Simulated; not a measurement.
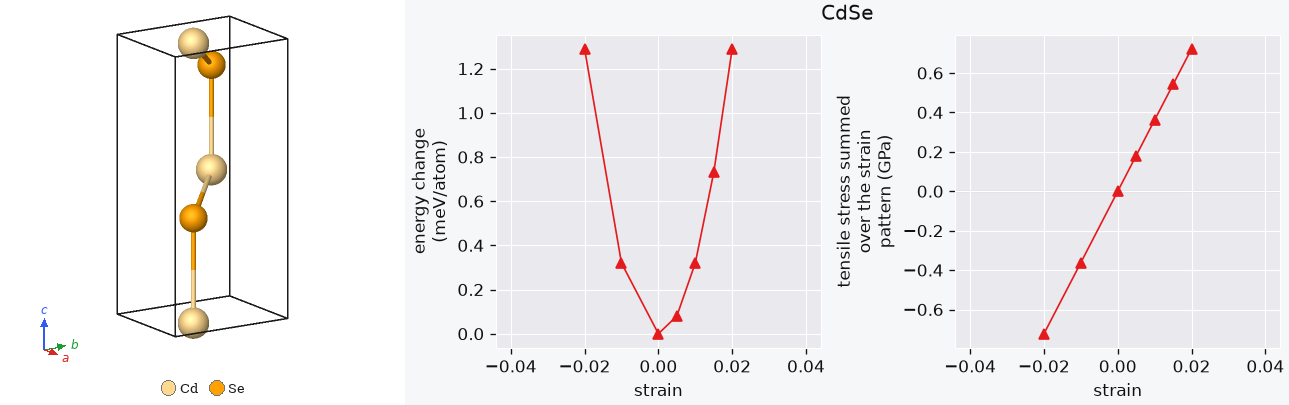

The figure shows the energy change and tensile stress summed over the strain pattern against strain for CdSe, space group P6_3mc (No. 186). The cell is drawn beside the plot.

Structure:
```
CELL_PARAMETERS angstrom
4.29850 0.00000 0.00000
-2.14925 3.72261 0.00000
0.00000 0.00000 7.01520
ATOMIC_POSITIONS crystal
Cd 0.66667 0.33333 0.00000
Cd 0.33333 0.66667 0.50000
Se 0.66667 0.33333 0.37500
Se 0.33333 0.66667 0.87500
```

Method: homogeneous strain of a crystal along one Voigt pattern with engineering shear, fractional coordinates fixed, by plane-wave density functional theory with PAW datasets, free energies less that of the undisturbed cell; scalar-relativistic. Level: r2SCAN, no spin polarisation.

wave cutoff 500 eV; k mesh 6×6×4; occupations Gaussian; smearing width 0.05 eV; k shift (0, 0, 0) (mesh steps); start as given; strain pattern (0, 0, 0, 0, 0, 1) (xx yy zz yz xz xy with engineering shear).

The points at strain −0.03, −0.01, 0.02 and 0.04 follow from computed ones by symmetry.

The points at strain −0.040, −0.030, 0.025, 0.030, 0.035 and 0.040 are left out of the plot. What values does the calculation give there?

```json
{"strain": "-0.040", "energy change (meV/atom)": "5.18", "tensile stress summed over the strain pattern (GPa)": "-1.448"}
{"strain": "-0.030", "energy change (meV/atom)": "2.91", "tensile stress summed over the strain pattern (GPa)": "-1.085"}
{"strain": "0.025", "energy change (meV/atom)": "2.02", "tensile stress summed over the strain pattern (GPa)": "0.904"}
{"strain": "0.030", "energy change (meV/atom)": "2.91", "tensile stress summed over the strain pattern (GPa)": "1.085"}
{"strain": "0.035", "energy change (meV/atom)": "3.96", "tensile stress summed over the strain pattern (GPa)": "1.267"}
{"strain": "0.040", "energy change (meV/atom)": "5.18", "tensile stress summed over the strain pattern (GPa)": "1.448"}
```

Keep in mind: reference crystal is not relaxed.

Time and hardware: 9 of the runs behind this (r2SCAN single point; inputs of 4 atoms) took 23 to 67 s of wall time each (median 66 s), on one thread of Arm Neoverse V1 or Arm Neoverse V2. Launch command: `dft run input.yaml --threads 1 --pin off --max-ram 2560MiB --backend cpu --events-out ev --progress --plain --runs-dir out`. The hosts were shared with other jobs. The program was a development build.
